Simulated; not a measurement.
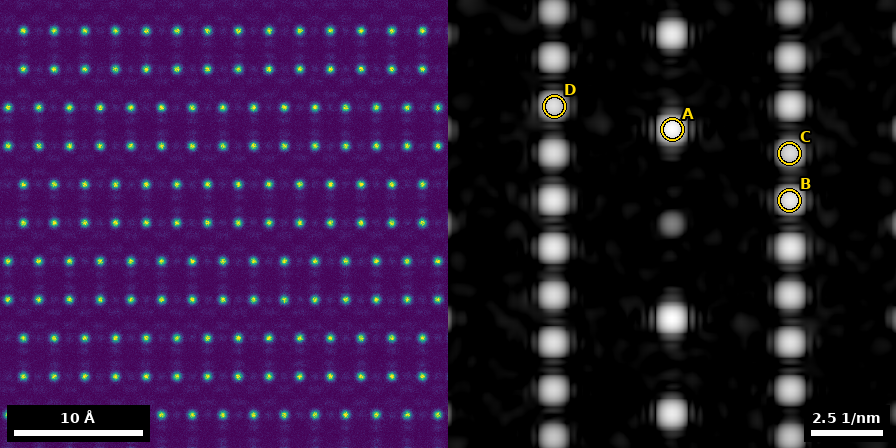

HAADF-like image of NaIO4 (I4_1/a, No. 88) along [120]. Simulation: incoherent imaging, intensity Z^1.7 per atom, probe width 0.50 Å, thin sample. The probe carries 15 % of its weight in a tail 2.5 times as wide. Shot noise was added. Structure: a calculation's input based on an entry of the Crystallography Open Database (the cell may be rescaled by a few per cent).

The right panel is the modulus of the image's Fourier transform on a logarithmic scale.

a = 5.361 Å, b = 5.361 Å, c = 12.001 Å, α = 90.00°, β = 90.00°, γ = 90.00°

### Index the marked spots and give their plane spacings (the zone axis points at the viewer; indices equivalent by symmetry, or all signs reversed, are as good).

A: (0 0 -4), d = 3.00 Å; B: (2 -1 -1), d = 2.35 Å; C: (2 -1 -3), d = 2.06 Å; D: (-2 1 -5), d = 1.70 Å. A and B enclose 79°, and every spot obeys the zone law hu + kv + lw = 0 for [120].
